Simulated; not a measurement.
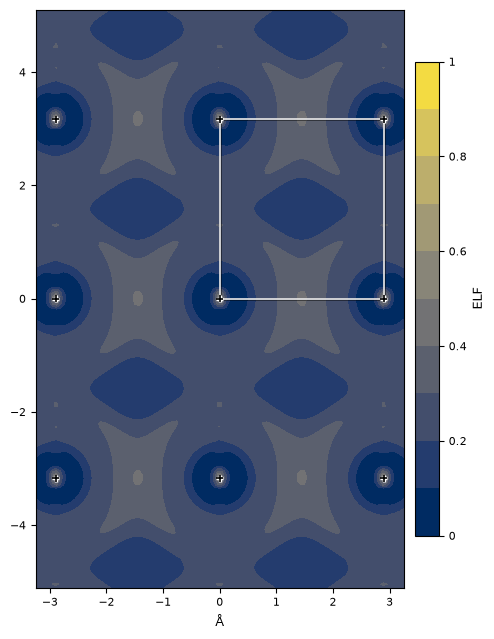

The ELF on a plane through atoms (crosses mark nuclei in the plane).

Method: Kohn-Sham DFT of a periodic cell, PBEsol, built-in PAW.

Candidates:
A. TaN, a = 2.88 Å, b = 2.88 Å, c = 2.82 Å, α = 90.00°, β = 90.00°, γ = 120.00°. Space group P-6m2; computed pressure about 19 GPa in this cell.
B. BiAu₂, a = 7.83 Å, b = 7.83 Å, c = 7.83 Å, α = 90.00°, β = 90.00°, γ = 90.00°. Space group Fd-3m; computed pressure about 6 GPa in this cell.
C. Ga, a = 2.90 Å, b = 3.17 Å, c = 4.32 Å, α = 90.00°, β = 109.63°, γ = 90.00°. Space group P-1; changed on purpose from its base cell (atoms moved at random by about 0.05 A); computed pressure about −2 GPa in this cell.

**Which system is this?**

Candidate C: Ga on the (001) plane of the conventional cell, which holds Ga. Ga–Ga (2.90 Å): the ELF is about 0.40 at the midpoint.

Cost: 3 timed runs behind this (PBEsol single point; inputs of 2 to 6 atoms) took 2.7 to 13 s of wall time each, on one thread of Intel Xeon at 2.3 GHz. The hosts were shared, so the times are rough. The program was a development build.
